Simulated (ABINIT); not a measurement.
Optical-spectrum calculation of TiAl3 (part 2 of 2)

The same run, continued: TiAl3 (4 atoms in the cell); Kohn-Sham DFT of a periodic cell, LDA, PseudoDojo NC SR LDA v0.4.1 standard, no spin polarisation (ABINIT 10.8.3); cutoff 952.4 eV, 16×16×16 k-mesh, methfessel-paxton of 0.136 eV. The structure derives from a Materials Project entry.

Geometry of the input (Å; fractional positions):
```
-1.9111  1.9111  4.2807
1.9111  -1.9111  4.2807
1.9111  1.9111  -4.2807
Ti 0.0000  0.0000  0.0000
Al 0.2500  0.7500  0.5000
Al 0.7500  0.2500  0.5000
Al 0.5000  0.5000  0.0000
```

## The program's output, continued
```
 ------------------------------------------------
 Atom  Sphere_radius  Integrated_density
    1        2.00000          9.56588981
    2        2.00000          0.94642112
    3        2.00000          0.94642112
    4        2.00000          0.94933798
================================================================================

 ----iterations are completed or convergence reached----

 Mean square residual over all n,k,spin=   14.779E-07; max=  37.462E-05
 reduced coordinates (array xred) for    4 atoms
       0.000000000000      0.000000000000      0.000000000000
       0.250000000000      0.750000000000      0.500000000000
       0.750000000000      0.250000000000      0.500000000000
       0.500000000000      0.500000000000      0.000000000000
 rms dE/dt=  3.9852E-31; max dE/dt=  1.3805E-30; dE/dt below (all hartree)
    1       0.000000000000      0.000000000000      0.000000000000
    2       0.000000000000      0.000000000000      0.000000000000
    3       0.000000000000      0.000000000000      0.000000000000
    4       0.000000000000      0.000000000000      0.000000000000

 cartesian coordinates (angstrom) at end:
    1      0.00000000000000     0.00000000000000     0.00000000000000
    2      1.91110677107736     0.00000000000000     2.14033439741039
    3      0.00000000000000     1.91110677107736     2.14033439741039
    4     -0.00000000000000     0.00000000000000     4.28066879482078

 cartesian forces (hartree/bohr) at end:
    1      0.00000000000000     0.00000000000000     0.00000000000000
    2     -0.00000000000000    -0.00000000000000    -0.00000000000000
    3      0.00000000000000     0.00000000000000     0.00000000000000
    4      0.00000000000000     0.00000000000000     0.00000000000000
 frms,max,avg= 6.7574007E-32 1.4334612E-31   0.000E+00  0.000E+00  0.000E+00 h/b

 cartesian forces (eV/Angstrom) at end:
    1      0.00000000000000     0.00000000000000     0.00000000000000
    2     -0.00000000000000    -0.00000000000000    -0.00000000000000
    3      0.00000000000000     0.00000000000000     0.00000000000000
    4      0.00000000000000     0.00000000000000     0.00000000000000
 frms,max,avg= 3.4747952E-30 7.3711537E-30   0.000E+00  0.000E+00  0.000E+00 e/A
 length scales=  9.566715604770  9.566715604770  9.566715604770 bohr
              =  5.062487877800  5.062487877800  5.062487877800 angstroms
 Fermi (or HOMO) energy (hartree) =   0.30766   Average Vxc (hartree)=  -0.39307
 Eigenvalues (hartree) for nkpt= 349  k points:
 kpt#   1, nband= 15, wtk=  0.00024, kpt=  0.0000  0.0000  0.0000 (reduced coord)
  -1.74519   -0.88634   -0.88634   -0.88358   -0.06296    0.20198    0.21274    0.25570
   0.26255    0.26255    0.33840    0.37303    0.37303    0.39293    0.39470
      occupation numbers for kpt#   1
   2.00000    2.00000    2.00000    2.00000    2.00000    2.00000    2.00000    2.00000
   2.00000    2.00000    0.00000    0.00000    0.00000    0.00000    0.00000
 prteigrs : prtvol=0 or 1, do not print more k-points.

--- !EnergyTerms
iteration_state     : {dtset: 1, }
comment             : Components of total free energy in Hartree
kinetic             :  2.62860156955327E+01
hartree             :  1.90708955035900E+01
xc                  : -1.20492837260057E+01
Ewald energy        : -4.28273202813371E+01
psp_core            :  8.24365804947025E-01
local_psp           : -5.93475252116622E+01
non_local_psp       :  1.54700810536810E+00
internal            : -6.64958441095672E+01
'-kT*entropy'       :  6.54411249029006E-07
total_energy        : -6.64958434551559E+01
total_energy_eV     : -1.80944408001054E+03
band_energy         : -6.43522165609269E+00
...

 Cartesian components of stress tensor (hartree/bohr^3)
  sigma(1 1)=  1.47419934E-04  sigma(3 2)=  0.00000000E+00
  sigma(2 2)=  1.47419934E-04  sigma(3 1)=  0.00000000E+00
  sigma(3 3)=  1.23315404E-04  sigma(2 1)=  0.00000000E+00

-Cartesian components of stress tensor (GPa)         [Pressure= -4.1009E+00 GPa]
- sigma(1 1)=  4.33724419E+00  sigma(3 2)=  0.00000000E+00
- sigma(2 2)=  4.33724419E+00  sigma(3 1)=  0.00000000E+00
- sigma(3 3)=  3.62806443E+00  sigma(2 1)=  0.00000000E+00

================================================================================
== DATASET  2 ==================================================================

--- !DatasetInfo
iteration_state: {dtset: 2, }
dimensions: {natom: 4, nkpt: 349, mband: 26, nsppol: 1, nspinor: 1, nspden: 1, mpw: 4234, }
cutoff_energies: {ecut:  35.0, pawecutdg:  -1.0, }
electrons: {nelect:   2.10000000E+01, charge:   0.00000000E+00, occopt:   6.00000000E+00, tsmear:   4.99791000E-03, }
meta: {optdriver: 0, ionmov: 0, optcell: 0, iscf: -3, paral_kgb: 0, }
...

 mkfilename : getden/=0, take file _DEN from output of DATASET   1.

 Exchange-correlation functional for the present dataset will be:
  LDA: Perdew-Wang 92 LSD fit to Ceperley-Alder data - ixc=7
  J.P.Perdew and Y.Wang, PRB 45, 13244 (1992)

 Real(R)+Recip(G) space primitive vectors, cartesian coordinates (Bohr,Bohr^-1):
 R(1)= -3.6114684  3.6114684  8.0892917  G(1)=  0.0000000  0.1384478  0.0618101
 R(2)=  3.6114684 -3.6114684  8.0892917  G(2)=  0.1384478  0.0000000  0.0618101
 R(3)=  3.6114684  3.6114684 -8.0892917  G(3)=  0.1384478  0.1384478  0.0000000
 Unit cell volume ucvol=  4.2202495E+02 bohr^3
 Angles (23,13,12)=  1.35641745E+02  1.35641745E+02  6.45346926E+01 degrees

 getcut: wavevector=  0.0000  0.0000  0.0000  ngfft=  54  54  54
         ecut(hartree)=     35.000   => boxcut(ratio)=   2.12015
--------------------------------------------------------------------------------

================================================================================

--- !BeginCycle
iteration_state: {dtset: 2, }
solver: {iscf: -3, nstep: 120, nline: 4, wfoptalg: 0, }
tolerances: {tolwfr: 1.00E-12, }
...

     iter   Etot(hartree)      deltaE(h)  residm     vres2
 Non-SCF case, kpt    1 (  0.00000  0.00000  0.00000), residuals and eigenvalues=
  9.18E-13  4.46E-13  2.90E-13  5.38E-13  2.37E-13  6.76E-13  4.42E-13  8.64E-13
  5.30E-13  5.07E-13  5.75E-13  5.30E-13  3.14E-13  9.49E-13  7.62E-13  4.87E-13
  4.95E-13  4.08E-13  2.38E-13  4.90E-13  7.96E-13  3.22E-13  4.74E-13  9.97E-06
  1.10E-04  1.51E-04
 -1.7452E+00 -8.8634E-01 -8.8634E-01 -8.8358E-01 -6.2964E-02  2.0198E-01
  2.1274E-01  2.5570E-01  2.6255E-01  2.6255E-01  3.3840E-01  3.7303E-01
  3.7303E-01  3.9293E-01  3.9470E-01  4.4734E-01  4.4789E-01  4.4789E-01
  5.3794E-01  5.5738E-01  6.4284E-01  6.4637E-01  6.4637E-01  8.3082E-01
  8.3105E-01  8.4435E-01
 prteigrs : prtvol=0 or 1, do not print more k-points.

--- !ResultsGS
iteration_state: {dtset: 2, }
comment   : Summary of ground state results
lattice_vectors:
- [ -3.6114684,   3.6114684,   8.0892917, ]
- [  3.6114684,  -3.6114684,   8.0892917, ]
- [  3.6114684,   3.6114684,  -8.0892917, ]
lattice_lengths: [   9.56672,    9.56672,    9.56672, ]
lattice_angles: [135.642, 135.642,  64.535, ] # degrees, (23, 13, 12)
lattice_volume:   4.2202495E+02
convergence: {deltae:  0.000E+00, res2:  0.000E+00, residm:  9.995E-13, diffor:  0.000E+00, }
etotal    :  -6.64958435E+01
entropy   :   0.00000000E+00
fermie    :   3.07656824E-01
cartesian_stress_tensor: null
pressure_GPa: null
xred      :
- [  0.0000E+00,   0.0000E+00,   0.0000E+00, Ti]
- [  2.5000E-01,   7.5000E-01,   5.0000E-01, Al]
- [  7.5000E-01,   2.5000E-01,   5.0000E-01, Al]
- [  5.0000E-01,   5.0000E-01,   8.5810E-18, Al]
cartesian_forces: null
force_length_stats: {min: null, max: null, mean: null, }
...

 Integrated electronic density in atomic spheres:
 ------------------------------------------------
 Atom  Sphere_radius  Integrated_density
    1        2.00000          9.56588983
    2        2.00000          0.94642110
    3        2.00000          0.94642110
    4        2.00000          0.94933796
================================================================================

 ----iterations are completed or convergence reached----

 Mean square residual over all n,k,spin=   52.458E-14; max=  99.951E-14
 reduced coordinates (array xred) for    4 atoms
       0.000000000000      0.000000000000      0.000000000000
       0.250000000000      0.750000000000      0.500000000000
       0.750000000000      0.250000000000      0.500000000000
       0.500000000000      0.500000000000      0.000000000000

 cartesian coordinates (angstrom) at end:
    1      0.00000000000000     0.00000000000000     0.00000000000000
    2      1.91110677107736     0.00000000000000     2.14033439741039
    3      0.00000000000000     1.91110677107736     2.14033439741039
    4     -0.00000000000000     0.00000000000000     4.28066879482078
 length scales=  9.566715604770  9.566715604770  9.566715604770 bohr
              =  5.062487877800  5.062487877800  5.062487877800 angstroms
 Eigenvalues (hartree) for nkpt= 349  k points:
 kpt#   1, nband= 26, wtk=  0.00024, kpt=  0.0000  0.0000  0.0000 (reduced coord)
  -1.74519   -0.88634   -0.88634   -0.88358   -0.06296    0.20198    0.21274    0.25570
   0.26255    0.26255    0.33840    0.37303    0.37303    0.39293    0.39470    0.44734
   0.44789    0.44789    0.53794    0.55738    0.64284    0.64637    0.64637    0.83082
   0.83105    0.84435
      occupation numbers for kpt#   1
   2.00000    2.00000    2.00000    2.00000    2.00000    2.00000    2.00000    2.00000
   2.00000    2.00000    0.00000    0.00000    0.00000    0.00000    0.00000    0.00000
   0.00000    0.00000    0.00000    0.00000    0.00000    0.00000    0.00000    0.00000
   0.00000    0.00000
 prteigrs : prtvol=0 or 1, do not print more k-points.

--- !EnergyTerms
iteration_state     : {dtset: 2, }
comment             : Components of total free energy in Hartree
kinetic             :  2.62860147804008E+01
hartree             :  1.90708955035900E+01
xc                  : -1.20492837260057E+01
Ewald energy        : -4.28273202813371E+01
psp_core            :  8.24365804947025E-01
local_psp           : -5.93475252116622E+01
non_local_psp       :  1.54700850286490E+00
internal            : -6.64958446272022E+01
'-kT*entropy'       :  6.54414227830386E-07
total_energy        : -6.64958439727880E+01
...

--- !EnergyTermsDC
iteration_state     : {dtset: 2, }
comment             : '"Double-counting" decomposition of free energy'
band_energy         : -6.43522170363609E+00
Ewald energy        : -4.28273202813371E+01
psp_core            :  8.24365804947025E-01
xc_dc               : -1.80576679295403E+01
internal            : -6.64958441095664E+01
'-kT*entropy'       :  6.54414227830386E-07
total_energy_dc     : -6.64958434551522E+01
...

================================================================================
== DATASET  3 ==================================================================

--- !DatasetInfo
iteration_state: {dtset: 3, }
dimensions: {natom: 4, nkpt: 349, mband: 22, nsppol: 1, nspinor: 1, nspden: 1, mpw: 4234, }
cutoff_energies: {ecut:  35.0, pawecutdg:  -1.0, }
electrons: {nelect:   2.10000000E+01, charge:   0.00000000E+00, occopt:   6.00000000E+00, tsmear:   4.99791000E-03, }
meta: {optdriver: 8, wfk_task: 7, }
...

 mkfilename : getwfk/=0, take file _WFK from output of DATASET   2.

 Exchange-correlation functional for the present dataset will be:
  LDA: Perdew-Wang 92 LSD fit to Ceperley-Alder data - ixc=7
  J.P.Perdew and Y.Wang, PRB 45, 13244 (1992)

--------------------------------------------------------------------------------

 Computation of velocity matrix elements (DDK)

 Parameters extracted from the Abinit header:
    ecut:     35.0
    nkpt:    4096
    mband:   26
    nsppol:  1
    nspinor: 1
    useylm:  0
    inclvkb: 2
    bmin: 1, bmax: 26
    Computing diagonal and off-diagonal matrix elements
    Between band index bmin: 1, bmax: 26

== END DATASET(S) ==============================================================
================================================================================

 -outvars: echo values of variables after computation  --------
            acell      9.5667156048E+00  9.5667156048E+00  9.5667156048E+00 Bohr
           etotal1    -6.6495843455E+01
           etotal2    -6.6495843455E+01
           etotal3     0.0000000000E+00
            fcart1     4.7782038816E-32  4.7782038816E-32  3.6610478043E-49
                      -1.4334611645E-31 -1.4334611645E-31 -1.0983143413E-48
                       4.7782038816E-32  4.7782038816E-32  3.6610478043E-49
                       4.7782038816E-32  4.7782038816E-32  3.6610478043E-49
            fcart3     0.0000000000E+00  0.0000000000E+00  0.0000000000E+00
                       0.0000000000E+00  0.0000000000E+00  0.0000000000E+00
                       0.0000000000E+00  0.0000000000E+00  0.0000000000E+00
                       0.0000000000E+00  0.0000000000E+00  0.0000000000E+00
            rprim     -3.7750347600E-01  3.7750347600E-01  8.4556623110E-01
                       3.7750347600E-01 -3.7750347600E-01  8.4556623110E-01
                       3.7750347600E-01  3.7750347600E-01 -8.4556623110E-01
           strten1     1.4741993370E-04  1.4741993370E-04  1.2331540354E-04
                       0.0000000000E+00  0.0000000000E+00  0.0000000000E+00
           strten3     0.0000000000E+00  0.0000000000E+00  0.0000000000E+00
                       0.0000000000E+00  0.0000000000E+00  0.0000000000E+00
           xangst      0.0000000000E+00  0.0000000000E+00  0.0000000000E+00
                       1.9111067711E+00  1.1413207662E-17  2.1403343974E+00
                       1.1413207662E-17  1.9111067711E+00  2.1403343974E+00
                      -6.4272269677E-18  3.9225603681E-17  4.2806687948E+00
             xred      0.0000000000E+00  0.0000000000E+00  0.0000000000E+00
                       2.5000000000E-01  7.5000000000E-01  5.0000000000E-01
                       7.5000000000E-01  2.5000000000E-01  5.0000000000E-01
                       5.0000000000E-01  5.0000000000E-01  8.5809901388E-18
 Calculation completed.
```

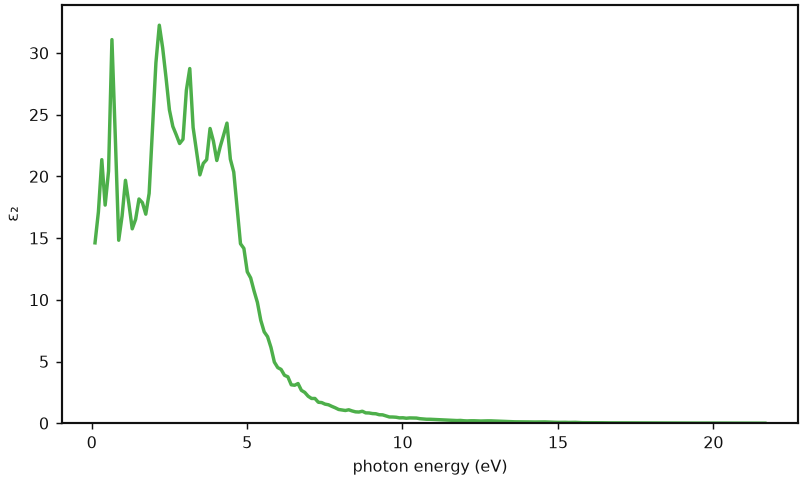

*Imaginary part of the dielectric function (first component that the program prints).*

The highest peak, 32.3, lies at 2.18 eV.

## Key numbers

- outcome: converged
- space group (tolerance 0.01 Å): I4/mmm (139)
- electrons treated: 21
- free energy: −1809.4441 eV
- Fermi energy: 8.372 eV
- gap on the k-point mesh: none (metallic)
- pressure: −4.10 GPa
- largest force (length of the vector): under 0.001 eV/Å
- hardware: 4 threads of Arm Neoverse V1, 24 GiB of memory available, shared host

Further notes kept with the run: Slow version without MPI-IO support. Processors send data to master. Points of doubt noted for this run: cutoff too low for stress; no intraband term.
